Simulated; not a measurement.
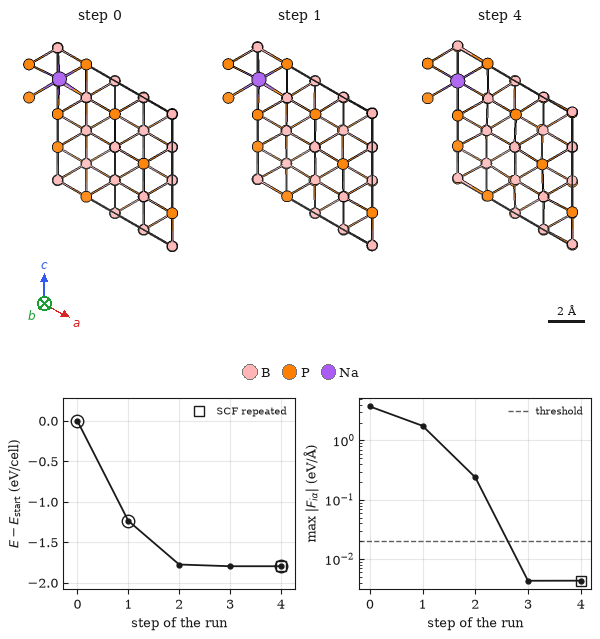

Frames of a relaxation of a defect cell of composition NaB₁₆P₁₆ (cell charge +1), marked on the history of the run. A ball-and-stick model of the cell of the calculation, seen along the b axis.

Case: Na interstitial, charge +1, atoms relaxed.

Theory: DFT PBE, scalar-relativistic, plane waves, PAW.

The input:
```yaml
crystal:
  lattice:
    - [-4.5481928018, 4.5481928018, -4.5481928018]
    - [-4.5481928018, -4.5481928018, 4.5481928018]
    - [4.5481928018, 4.5481928018, 4.5481928018]
  atoms:
    - { symbol: B, position: [0.25, 0.25, 0.5] }
    - { symbol: B, position: [0.0, 0.5, 0.5] }
    - { symbol: B, position: [0.0, 0.25, 0.75] }
    - { symbol: B, position: [0.75, 0.75, 0.5] }
    - { symbol: B, position: [0.75, 0.5, 0.75] }
    - { symbol: B, position: [0.75, 0.25, 0.0] }
    - { symbol: B, position: [0.5, 0.0, 0.5] }
    - { symbol: B, position: [0.5, 0.75, 0.75] }
    - { symbol: B, position: [0.5, 0.5, 0.0] }
    - { symbol: B, position: [0.5, 0.25, 0.25] }
    - { symbol: B, position: [0.25, 0.0, 0.75] }
    - { symbol: B, position: [0.25, 0.75, 0.0] }
    - { symbol: B, position: [0.25, 0.5, 0.25] }
    - { symbol: B, position: [0.0, 0.0, 0.0] }
    - { symbol: B, position: [0.0, 0.75, 0.25] }
    - { symbol: B, position: [0.75, 0.0, 0.25] }
    - { symbol: P, position: [0.0, 0.0, 0.25] }
    - { symbol: P, position: [0.75, 0.25, 0.25] }
    - { symbol: P, position: [0.75, 0.0, 0.5] }
    - { symbol: P, position: [0.5, 0.5, 0.25] }
    - { symbol: P, position: [0.5, 0.25, 0.5] }
    - { symbol: P, position: [0.5, 0.0, 0.75] }
    - { symbol: P, position: [0.25, 0.75, 0.25] }
    - { symbol: P, position: [0.25, 0.5, 0.5] }
    - { symbol: P, position: [0.25, 0.25, 0.75] }
    - { symbol: P, position: [0.25, 0.0, 0.0] }
    - { symbol: P, position: [0.0, 0.75, 0.5] }
    - { symbol: P, position: [0.0, 0.5, 0.75] }
    - { symbol: P, position: [0.0, 0.25, 0.0] }
    - { symbol: P, position: [0.75, 0.75, 0.75] }
    - { symbol: P, position: [0.75, 0.5, 0.0] }
    - { symbol: P, position: [0.5, 0.75, 0.0] }
    - { symbol: Na, position: [0.0147121545, 0.0128684069, 0.7723546239] }
total_charge: 1
basis:
  ecutwfc: 420
  xc_grid: 2
kpoints:
  mp_grid: { grid: [2, 2, 2], shift: [0.5, 0.5, 0.5] }
hamiltonian:
  xc: pbe
scf:
  occupations: { method: gaussian, width: 0.02 }
output:
  forces: true
  stress: false
  eigenvalues: true
  write_density: true
  write_potential: true
  elf: true
  volumetric_format: npy
relax:
  adjacent_minimum: "off"
  f_tol: 0.02
  max_steps: 60
```

Launched with:
```bash
dft run input.yaml --threads 4 --pin off --max-ram 8192MiB --backend cpu --events-out ev --progress --plain --runs-dir out
```

Q: What happens along the run?

A: After 3 accepted moves (4 points after the start) the energy has fallen by 1.794 eV per cell of the calculation. Largest force component: 3.7 eV/Å at the start, 0.0043 eV/Å at the end. 1 step only repeated the SCF at the same geometry. The largest move is that of Na33, 0.14 Å roughly along [−2 −2 −3]. By element the largest moves are Na 0.14 Å, B 0.13 Å, P 0.11 Å. The cell doesn't change. Near-neighbour distances that change, for instance: B14–Na33 1.869 → 2.096 Å, P26–Na33 2.166 → 2.383 Å, P29–Na33 2.184 → 2.383 Å, B11–Na33 1.951 → 2.097 Å. Bond angles that change, for instance: P25–Na33–P30 172.7° → 180.0°, B1–P25–Na33 128.9° → 123.2°, P27–Na33–P29 174.3° → 180.0°. Cost: 20 s on 4 threads of INTEL(R) XEON(R) PLATINUM 8581C CPU @ 2.10GHz (Emerald Rapids), with other jobs on the host, peak memory 1.1 GiB. From step 0 to 1: P atoms move most (0.06 Å), energy −1.233 eV per cell of the calculation. From step 1 to 4: Na33 moves most (0.11 Å), energy −0.561 eV per cell of the calculation.

Limits of the set-up: the periodic images lie only 7.9 Å apart, so the values are limited by the cell's size; the cell is charged, on a uniform background, and energies carry no finite-size correction.
